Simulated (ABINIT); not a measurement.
# TiTe2 (P-3m1) in ABINIT: single point with PBEsol

Aim: the single point of TiTe2 with PBEsol.

All numbers are computed with ABINIT 10.8.3 (patched build); they aren't measurements. Logs are shortened: lines on timing, memory, paths and dates and some standing lists are left out, and cuts for length are marked. The log counts tension as positive stress, the text compression.

### 1 The undisturbed crystal

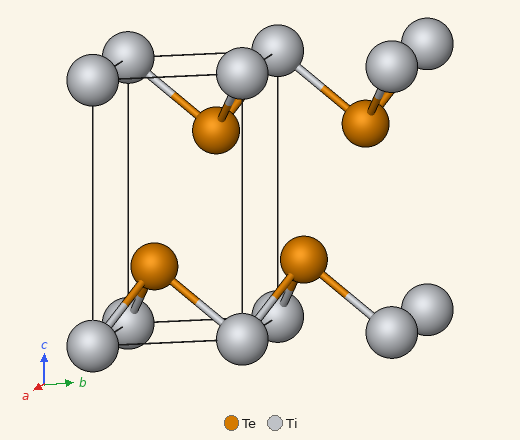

The structure, seen slightly off an axis (tellurium orange, titanium light grey).

### 2 Single point, PBEsol (atoms moved at random, drawn with an rms of 0.05 Å)

File run.abi:

```
# Pseudopotentials
pp_dirpath "./"
pseudos "Te.upf, Ti.upf"

# Structure
acell 3*1.0 Angstrom
rprim
     3.7770000000     0.0000000000     0.0000000000
    -1.8885000000     3.2709779501     0.0000000000
     0.0000000000     0.0000000000     6.4980000000
ntypat 2
znucl 52 22
natom 3
typat 1 1 2
xred
     0.3388330000     0.6607440000     0.7419060000
     0.6673940000     0.3380020000     0.2672440000
    -0.0012540000    -0.0001860000     0.0024000000
chkprim 0
chksymtnons 0
tolsym 1.0e-6

# Plane-wave basis
ecut 42.0

# k points
kptopt 1
ngkpt 8 8 4
nshiftk 1
shiftk 0.0 0.0 0.0

# Exchange and correlation
ixc -116133

# Bands and occupations
nband 27
occopt 3
tsmear 0.05 eV

# SCF cycle
nstep 100
tolvrs 1.0e-10

# Output
iomode 3
prtwf 0
prtden 0
prteig 0
prtebands 0
enunit 1
```

Potentials or basis: PseudoDojo NC SR PBEsol v0.4.1 standard.

Started as:

```bash
abinit run.abi > log 2>&1
```

run.abo:

```text
.Version 10.8.3 of ABINIT
 Symmetries : space group P1 (#  1); Bravais aP (primitive triclinic)
================================================================================
 Values of the parameters that define the memory need of the present run
     intxc =       0    ionmov =       0      iscf =       7    lmnmax =       6
     lnmax =       6     mgfft =      72  mpssoang =       3    mqgrid =    3583
     natom =       3  nloc_mem =       1    nspden =       1   nspinor =       1
    nsppol =       1      nsym =       1    n1xccc =    2501    ntypat =       2
    occopt =       3   xclevel =       2
       mpw =        7080          nfft =      145800          nkpt =         132
================================================================================
================================================================================

--------------------------------------------------------------------------------
------------- Echo of variables that govern the present computation ------------
--------------------------------------------------------------------------------
 -outvars: echo values of preprocessed input variables --------
            acell      1.8897261259E+00  1.8897261259E+00  1.8897261259E+00 Bohr
              amu      1.27600000E+02  4.78800000E+01
          chkprim           0
      chksymtnons           0
             ecut      4.20000000E+01 Hartree
           enunit           1
                       outvar_i_n : Printing only first  50 k-points.
              ixc     -116133
                       outvar_i_n : Printing only first  50 k-points.
         kptrlatt        8    0    0      0    8    0      0    0    4
          kptrlen      4.91177615E+01
            natom           3
            nband          27
            ngfft          45      45      72
             nkpt         132
            nstep         100
             nsym           1
           ntypat           2
                       prtocc : prtvol=0, do not print more k-points.
           occopt           3
           prtden           0
        prtebands           0
           prteig           0
            prtwf           0
            rprim      3.7770000000E+00  0.0000000000E+00  0.0000000000E+00
                      -1.8885000000E+00  3.2709779501E+00  0.0000000000E+00
                       0.0000000000E+00  0.0000000000E+00  6.4980000000E+00
          spgroup           1
           tolsym      1.00000000E-06
           tolvrs      1.00000000E-10
           tsmear      1.83746611E-03 Hartree
            typat      1  1  2
                       outvars : Printing only first  50 k-points.
           xangst      3.1957197000E-02  2.1612790547E+00  4.8209051880E+00
                       1.8824303610E+00  1.1055970891E+00  1.7365515120E+00
                      -4.3850970000E-03 -6.0840189872E-04  1.5595200000E-02
            xcart      6.0390350082E-02  4.0842254950E+00  9.1101904843E+00
                       3.5572778334E+00  2.0892757040E+00  3.2816067612E+00
                      -8.2866323655E-03 -1.1497129631E-03  2.9470656879E-02
             xred      3.3883300000E-01  6.6074400000E-01  7.4190600000E-01
                       6.6739400000E-01  3.3800200000E-01  2.6724400000E-01
                      -1.2540000000E-03 -1.8600000000E-04  2.4000000000E-03
            znucl       52.00000   22.00000

================================================================================

 chkinp: Checking input parameters for consistency.

================================================================================
== DATASET  1 ==================================================================

--- !DatasetInfo
iteration_state: {dtset: 1, }
dimensions: {natom: 3, nkpt: 132, mband: 27, nsppol: 1, nspinor: 1, nspden: 1, mpw: 7080, }
cutoff_energies: {ecut:  42.0, pawecutdg:  -1.0, }
electrons: {nelect:   4.40000000E+01, charge:   0.00000000E+00, occopt:   3.00000000E+00, tsmear:   1.83746611E-03, }
meta: {optdriver: 0, ionmov: 0, optcell: 0, iscf: 7, paral_kgb: 0, }
...

 Real(R)+Recip(G) space primitive vectors, cartesian coordinates (Bohr,Bohr^-1):
 R(1)=  7.1374956  0.0000000  0.0000000  G(1)=  0.1401052  0.0808898  0.0000000
 R(2)= -3.5687478  6.1812525  0.0000000  G(2)=  0.0000000  0.1617795  0.0000000
 R(3)=  0.0000000  0.0000000 12.2794404  G(3)=  0.0000000  0.0000000  0.0814369
 Unit cell volume ucvol=  5.4175248E+02 bohr^3
 Angles (23,13,12)=  9.00000000E+01  9.00000000E+01  1.20000000E+02 degrees

 getcut: wavevector=  0.0000  0.0000  0.0000  ngfft=  45  45  72
         ecut(hartree)=     42.000   => boxcut(ratio)=   2.00985

--- Pseudopotential description ------------------------------------------------
- pspini: atom type   1  psp file is ./Te.upf
12 -116133 2 -1 1294                          pspcod,pspxc,lmax,lloc,mmax
     nproj     2     2     2

- pspini: atom type   2  psp file is ./Ti.upf
12 -116133 2 -1 1586                          pspcod,pspxc,lmax,lloc,mmax
     nproj     2     2     2

   3.89060288E+03                                ecore*ucvol(ha*bohr**3)
--------------------------------------------------------------------------------

================================================================================

--- !BeginCycle
iteration_state: {dtset: 1, }
solver: {iscf: 7, nstep: 100, nline: 4, wfoptalg: 0, }
tolerances: {tolvrs: 1.00E-10, }
...

     iter   Etot(hartree)      deltaE(h)  residm     vres2
 ETOT  1  -268.38171250448    -2.684E+02 6.840E-01 8.343E+02
 ETOT  2  -260.33947014115     8.042E+00 1.454E-01 9.800E+04
 ETOT  3  -268.58613844583    -8.247E+00 2.856E-02 1.908E+03
 ETOT  4  -268.69011510386    -1.040E-01 1.350E-02 6.505E+02
 ETOT  5  -268.73560843185    -4.549E-02 6.426E-03 1.585E+01
 ETOT  6  -268.73574782518    -1.394E-04 7.696E-04 2.157E+01
 ETOT  7  -268.73739390622    -1.646E-03 4.971E-04 2.032E+00
 ETOT  8  -268.73757392571    -1.800E-04 8.531E-05 4.489E-02
 ETOT  9  -268.73757828021    -4.355E-06 4.606E-05 6.431E-04
 ETOT 10  -268.73757832218    -4.197E-08 1.190E-05 1.368E-05
 ETOT 11  -268.73757832292    -7.380E-10 4.816E-06 3.995E-08
 ETOT 12  -268.73757832293    -7.674E-12 2.835E-06 1.025E-08
 ETOT 13  -268.73757832293    -1.137E-13 5.240E-07 2.934E-09
 ETOT 14  -268.73757832293    -1.137E-12 9.136E-07 3.202E-10
 ETOT 15  -268.73757832292     7.446E-12 1.022E-07 5.128E-12

 At SCF step   15       vres2   =  5.13E-12 < tolvrs=  1.00E-10 =>converged.

 Cartesian components of stress tensor (hartree/bohr^3)
  sigma(1 1)=  8.31555512E-05  sigma(3 2)=  1.50732118E-05
  sigma(2 2)=  7.31707958E-05  sigma(3 1)= -1.65905957E-05
  sigma(3 3)=  6.02079147E-05  sigma(2 1)= -5.75118185E-06

--- !ResultsGS
iteration_state: {dtset: 1, }
comment   : Summary of ground state results
lattice_vectors:
- [  7.1374956,   0.0000000,   0.0000000, ]
- [ -3.5687478,   6.1812525,   0.0000000, ]
- [  0.0000000,   0.0000000,  12.2794404, ]
lattice_lengths: [   7.13750,    7.13750,   12.27944, ]
lattice_angles: [ 90.000,  90.000, 120.000, ] # degrees, (23, 13, 12)
lattice_volume:   5.4175248E+02
convergence: {deltae:  7.446E-12, res2:  5.128E-12, residm:  1.022E-07, diffor: null, }
etotal    :  -2.68737578E+02
entropy   :   0.00000000E+00
fermie    :   2.17328206E-01
cartesian_stress_tensor: # hartree/bohr^3
- [  8.31555512E-05,  -5.75118185E-06,  -1.65905957E-05, ]
- [ -5.75118185E-06,   7.31707958E-05,   1.50732118E-05, ]
- [ -1.65905957E-05,   1.50732118E-05,   6.02079147E-05, ]
pressure_GPa:  -2.1236E+00
xred      :
- [  3.3883E-01,   6.6074E-01,   7.4191E-01, Te]
- [  6.6739E-01,   3.3800E-01,   2.6724E-01, Te]
- [ -1.2540E-03,  -1.8600E-04,   2.4000E-03, Ti]
cartesian_forces: # hartree/bohr
- [ -2.43526090E-03,   1.54812305E-03,   5.39520072E-04, ]
- [  8.12208938E-04,  -1.37593605E-03,  -3.59638409E-03, ]
- [  1.62305197E-03,  -1.72187000E-04,   3.05686402E-03, ]
force_length_stats: {min:   2.93568775E-03, max:   3.93533504E-03, mean:   3.44544379E-03, }
...

 Integrated electronic density in atomic spheres:
 ------------------------------------------------
 Atom  Sphere_radius  Integrated_density
    1        2.00000         11.95472642
    2        2.00000         11.95437103
    3        2.00000          9.46898714
================================================================================

 ----iterations are completed or convergence reached----

 Mean square residual over all n,k,spin=   11.230E-11; max=  10.224E-08
 reduced coordinates (array xred) for    3 atoms
       0.338833000000      0.660744000000      0.741906000000
       0.667394000000      0.338002000000      0.267244000000
      -0.001254000000     -0.000186000000      0.002400000000
 rms dE/dt=  2.2069E-02; max dE/dt=  4.4169E-02; dE/dt below (all hartree)
    1       0.017381728803     -0.018260157965     -0.006617158599
    2      -0.005797072829      0.011403590417      0.044169429890
    3      -0.011584461359      0.006856607885     -0.037528733431

 cartesian coordinates (angstrom) at end:
    1      0.03195719700000     2.16127905466087     4.82090518800000
    2      1.88243036100000     1.10559708908970     1.73655151200000
    3     -0.00438509700000    -0.00060840189872     0.01559520000000

 cartesian forces (hartree/bohr) at end:
    1     -0.00243526090378     0.00154812304812     0.00053952007218
    2      0.00081220893763    -0.00137593604787    -0.00359638408753
    3      0.00162305196615    -0.00017218700025     0.00305686401535
 frms,max,avg= 2.0031500E-03 3.5963841E-03  -9.089E-09 -7.423E-09 -6.390E-07 h/b

 cartesian forces (eV/Angstrom) at end:
    1     -0.12522615060164     0.07960768789618     0.02774323757536
    2      0.04176546282391    -0.07075347634491    -0.18493350534535
    3      0.08346068777773    -0.00885421155128     0.15719026776999
 frms,max,avg= 1.0300611E-01 1.8493351E-01  -4.674E-07 -3.817E-07 -3.286E-05 e/A
 length scales=  1.889726125908  1.889726125908  1.889726125908 bohr
              =  1.000000000000  1.000000000000  1.000000000000 angstroms
 Fermi (or HOMO) energy (eV) =   5.91380   Average Vxc (eV)= -10.55457
 Eigenvalues (   eV  ) for nkpt= 132  k points:
 kpt#   1, nband= 27, wtk=  0.00391, kpt=  0.0000  0.0000  0.0000 (reduced coord)
 -51.32110  -30.55949  -30.55671  -30.54083  -30.53957  -30.53814  -30.53604  -30.52873
 -30.52064  -30.51951  -30.51196  -27.67348  -27.67284  -27.65090   -6.50579   -4.99881
   0.68566    4.24822    4.26920    6.25063    6.31109    6.33430    6.52416    6.97467
   7.04082    8.96058    9.05765
 prteigrs : prtvol=0 or 1, do not print more k-points.

--- !EnergyTerms
iteration_state     : {dtset: 1, }
comment             : Components of total free energy in Hartree
kinetic             :  1.37198978087810E+02
hartree             :  6.74967871965871E+01
xc                  : -5.74180936938118E+01
Ewald energy        : -1.59198330721245E+02
psp_core            :  7.18151370894471E+00
local_psp           : -2.05245405167513E+02
non_local_psp       : -5.87526010155050E+01
internal            : -2.68737151604734E+02
'-kT*entropy'       : -4.26718188692601E-04
total_energy        : -2.68737578322922E+02
total_energy_eV     : -7.31272204255461E+03
band_energy         : -3.15273315581172E+01
...

 Cartesian components of stress tensor (hartree/bohr^3)
  sigma(1 1)=  8.31555512E-05  sigma(3 2)=  1.50732118E-05
  sigma(2 2)=  7.31707958E-05  sigma(3 1)= -1.65905957E-05
  sigma(3 3)=  6.02079147E-05  sigma(2 1)= -5.75118185E-06

-Cartesian components of stress tensor (GPa)         [Pressure= -2.1236E+00 GPa]
- sigma(1 1)=  2.44652078E+00  sigma(3 2)=  4.43469203E-01
- sigma(2 2)=  2.15275914E+00  sigma(3 1)= -4.88112177E-01
- sigma(3 3)=  1.77137801E+00  sigma(2 1)= -1.69205612E-01

== END DATASET(S) ==============================================================
================================================================================

 -outvars: echo values of variables after computation  --------
            acell      1.8897261259E+00  1.8897261259E+00  1.8897261259E+00 Bohr
           etotal     -2.6873757832E+02
            fcart     -2.4352609038E-03  1.5481230481E-03  5.3952007218E-04
                       8.1220893763E-04 -1.3759360479E-03 -3.5963840875E-03
                       1.6230519662E-03 -1.7218700025E-04  3.0568640154E-03
            rprim      3.7770000000E+00  0.0000000000E+00  0.0000000000E+00
                      -1.8885000000E+00  3.2709779501E+00  0.0000000000E+00
                       0.0000000000E+00  0.0000000000E+00  6.4980000000E+00
           strten      8.3155551190E-05  7.3170795781E-05  6.0207914722E-05
                       1.5073211839E-05 -1.6590595695E-05 -5.7511818521E-06
           xangst      3.1957197000E-02  2.1612790547E+00  4.8209051880E+00
                       1.8824303610E+00  1.1055970891E+00  1.7365515120E+00
                      -4.3850970000E-03 -6.0840189872E-04  1.5595200000E-02
             xred      3.3883300000E-01  6.6074400000E-01  7.4190600000E-01
                       6.6739400000E-01  3.3800200000E-01  2.6724400000E-01
                      -1.2540000000E-03 -1.8600000000E-04  2.4000000000E-03
 Calculation completed.
```

Wall time 22 min (1 thread of Arm Neoverse V1, shared host); peak memory 0.46 GiB.

Results:

| Property | Result |
| --- | --- |
| Free energy | -7312.7220 eV |
| Pressure | -2.1 GPa |
| Largest force | 0.202 eV/Å |
| Band gap on the k mesh | none (metal or under the smearing width) |
| Valence electrons inside the program's atomic spheres | Te 11.95; Ti 9.47 |

Forces on the atoms (eV/Å):
```
Te  -0.125  0.080  0.028
Te   0.042 -0.071 -0.185
Ti   0.083 -0.009  0.157
```

Stress tensor (GPa, compression positive):
```
-2.45  0.17  0.49
 0.17 -2.15 -0.44
 0.49 -0.44 -1.77
```
